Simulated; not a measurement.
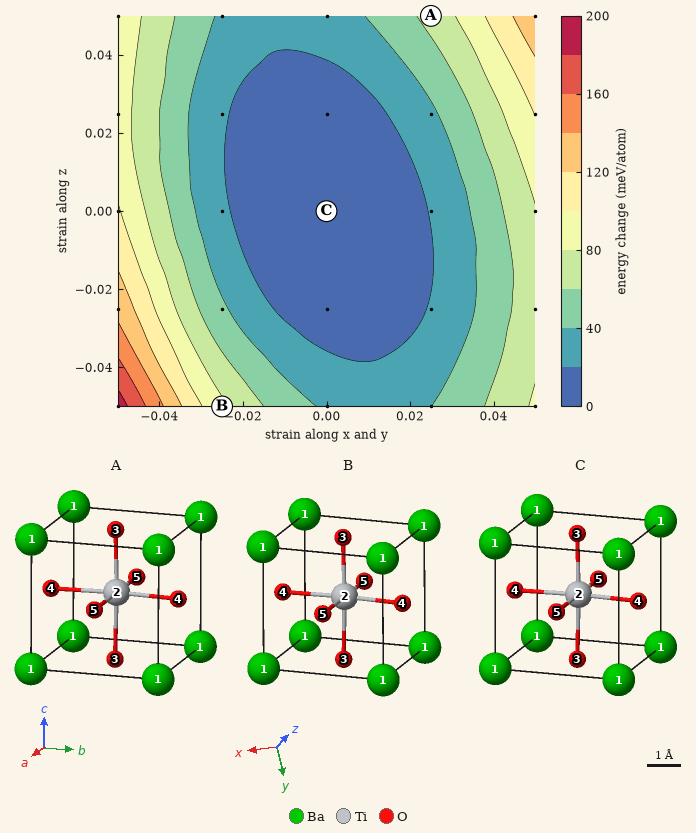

Crystalline BaTiO₃ (R3m): the cell is strained equally along x and y and separately along z, with the atoms kept at their fractional coordinates. x, y and z are the Cartesian axes of the input. The map is interpolated between the computed points (dots). The lettered frames are marked on it. The picture is a ball-and-stick view of the cell of the calculation, seen slightly off an axis.

Level of theory: DFT r2SCAN+U, scalar-relativistic, plane waves, PAW. Settings: plane-wave cutoff 500 eV; k-point mesh 6 × 6 × 6; occupations gaussian; smearing width 0.05 eV; U Ti 4.0 eV; no spin polarisation. Energies (free energies at the smearing named) are counted from the relaxed crystal.

What does the map show?

In pairs of (strain along x and y; strain along z): the lowest computed point lies at (0.000, 0.000) (0.0 meV/atom), the highest at (−0.050, −0.050) (190.4 meV/atom). The valley is tilted: raising the in-plane strain is made harder by raising the strain along z. Over the ranges scanned the energy rises more along the first axis, the in-plane strain. The pressure runs from −18.6 GPa at (0.050, 0.050) to 38.0 GPa at (−0.050, −0.050). The frames lie at A (0.025, 0.050): 66.5 meV/atom, B (−0.025, −0.050): 84.3 meV/atom, C (0.000, 0.000): 0.0 meV/atom.

Time and hardware: 25 of the runs behind this (r2SCAN+U single point; inputs of 5 atoms) took 7 to 11 s of wall time each (median 10 s), on 2 threads of Intel Xeon Platinum 8488C (Sapphire Rapids). Launch command: `dft run input.yaml --threads 2 --pin off --max-ram 5120MiB --backend cpu --events-out ev --progress --plain --runs-dir out`. The hosts were shared, and the program was a development build.
